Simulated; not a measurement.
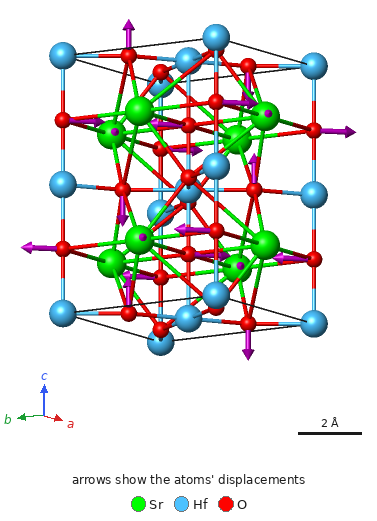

The lowest optical mode of crystalline SrHfO$_{3}$, space group I4/mcm (No. 140), at the zone centre. The purple arrows are the displacements of the atoms (eigenvector over the root of the mass), of arbitrary overall length and sign. Style: ball-and-stick. Shown: the conventional cell (2 times the calculation's cell), from a free direction. Lengths and directions refer to the drawn axes.

Computed with DFT PBE, scalar-relativistic, plane waves, PAW.

Input file:
```yaml
crystal:
  lattice:
    - [-2.8941738521, 2.8941738521, 4.1749544425]
    - [2.8941738521, -2.8941738521, 4.1749544425]
    - [2.8941738521, 2.8941738521, -4.1749544425]
  atoms:
    - { symbol: Sr, position: [0.25, 0.75, 0.5] }
    - { symbol: Sr, position: [0.75, 0.25, 0.5] }
    - { symbol: Hf, position: [0.5, 0.5, 0.0] }
    - { symbol: Hf, position: [0.0, 0.0, 0.0] }
    - { symbol: O, position: [0.6952527826, 0.1952527826, 0.8905055652] }
    - { symbol: O, position: [0.1952527826, 0.3047472174, 0.5] }
    - { symbol: O, position: [0.8047472174, 0.6952527826, 0.5] }
    - { symbol: O, position: [0.3047472174, 0.8047472174, 0.1094944348] }
    - { symbol: O, position: [0.75, 0.75, 0.0] }
    - { symbol: O, position: [0.25, 0.25, 0.0] }
basis:
  ecutwfc: 420
kpoints:
  mp_grid: { grid: [6, 6, 6] }
hamiltonian:
  xc: pbe
scf:
  occupations: { method: gaussian, width: 0.05 }
output:
  eigenvalues: true
phonons:
  method: fd
  supercell: [1, 1, 1]
  amplitude: 0.02
  eigenvectors: true
  dielectric: false
```

Command:
```bash
dft run input.yaml --threads 2 --pin off --max-ram 5120MiB --backend cpu --events-out ev --progress --plain --runs-dir out
```

Frequencies are those without the non-analytic (LO–TO) term.

### Is the structure stable against all modes at this point?

No. This is the E_g mode (doubly degenerate; one member of the set is drawn) at 10.0i meV, the lowest optical level, Raman-active by symmetry. The Hf atoms stay at rest; atoms of one kind move against one another, with no net shift of any sublattice; the kinetic energy is shared as O 88 %, Sr 12 %. The frequency is imaginary, so the structure is unstable against this distortion. Freezing in the drawn pattern lowers the space group from I4/mcm to C2/m (No. 12).

Cost: the PBE phonon run behind this needed 4.6 min (wall time) on 2 threads of Arm Neoverse V1, with a peak memory of 0.99 GiB. The host was shared with other jobs. The program was a development build.
